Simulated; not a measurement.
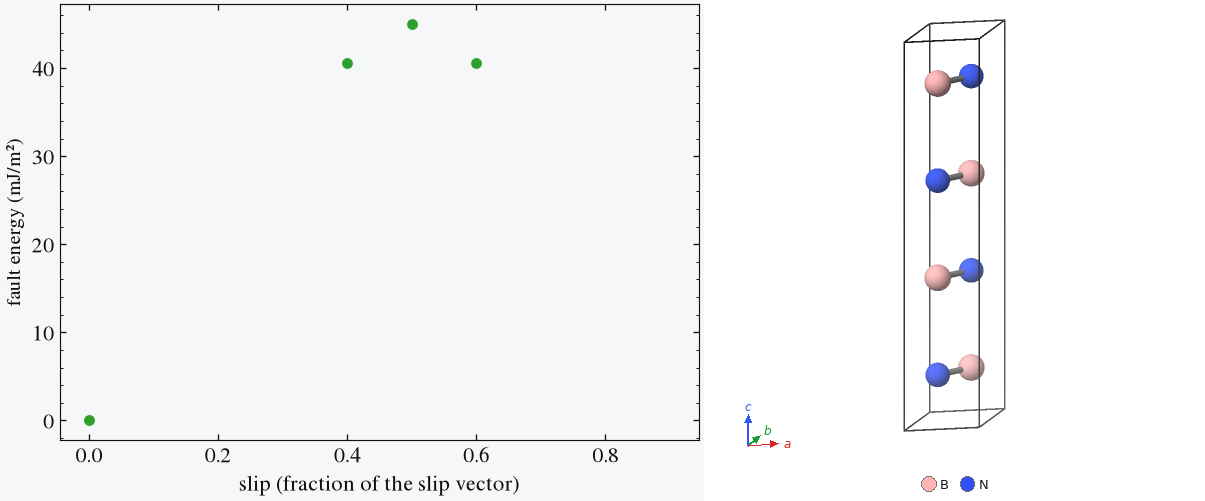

The figure shows the fault energy against slip for BN, space group P6_3/mmc (No. 194). The cell is drawn beside the plot.

The given structure:
```yaml
crystal:
  lattice:
    - [-2.50644, 0.00000, 0.00000]
    - [-1.25322, -2.17064, 0.00000]
    - [0.00000, 0.00000, 13.23369]
  atoms:
    - { symbol: B, position: [0.33333, 0.33333, 0.87500] }
    - { symbol: B, position: [0.33333, 0.33333, 0.37500] }
    - { symbol: B, position: [0.66667, 0.66667, 0.12500] }
    - { symbol: B, position: [0.66667, 0.66667, 0.62500] }
    - { symbol: N, position: [0.33333, 0.33333, 0.12500] }
    - { symbol: N, position: [0.33333, 0.33333, 0.62500] }
    - { symbol: N, position: [0.66667, 0.66667, 0.87500] }
    - { symbol: N, position: [0.66667, 0.66667, 0.37500] }
```

Method: rigid slide of a crystal across a plane by tilting cell vector c, one fault a cell, unrelaxed, by plane-wave density functional theory with PAW datasets, free energies less that of the undisturbed cell; scalar-relativistic. Level: PBE with D3(BJ), no spin polarisation.

- wave cutoff: 420 eV
- k mesh: 10×10×2
- occupations: Gaussian
- smearing width: 0.05 eV
- k shift: (0, 0, 0) (mesh steps)
- start: relaxed
- height of the cut: 0 (fraction of cell vector c)
- slip vector: (1, 0) (multiples of cell vectors a and b)

The points at slip 0.6, 0.7, 0.8 and 0.9 follow from computed ones by symmetry.

The points at slip 0.1, 0.2, 0.3, 0.7, 0.8 and 0.9 are left out of the plot. What values does the calculation give there?

```tsv
slip (fraction of the slip vector)	fault energy (mJ/m²)
0.1	3.8
0.2	15.1
0.3	29.5
0.7	29.5
0.8	15.1
0.9	3.8
```

Run times: 6 of the runs behind this (PBE+D3(BJ) single point; inputs of 8 atoms) needed 1.8 to 4.5 s of wall time each (median 4.4 s), on 2 threads of Arm Neoverse V1. Launch command: `dft run input.yaml --threads 2 --pin off --max-ram 5120MiB --backend cpu --events-out ev --progress --plain --runs-dir out`. The hosts were shared, so the times are rough. The program was a development build.
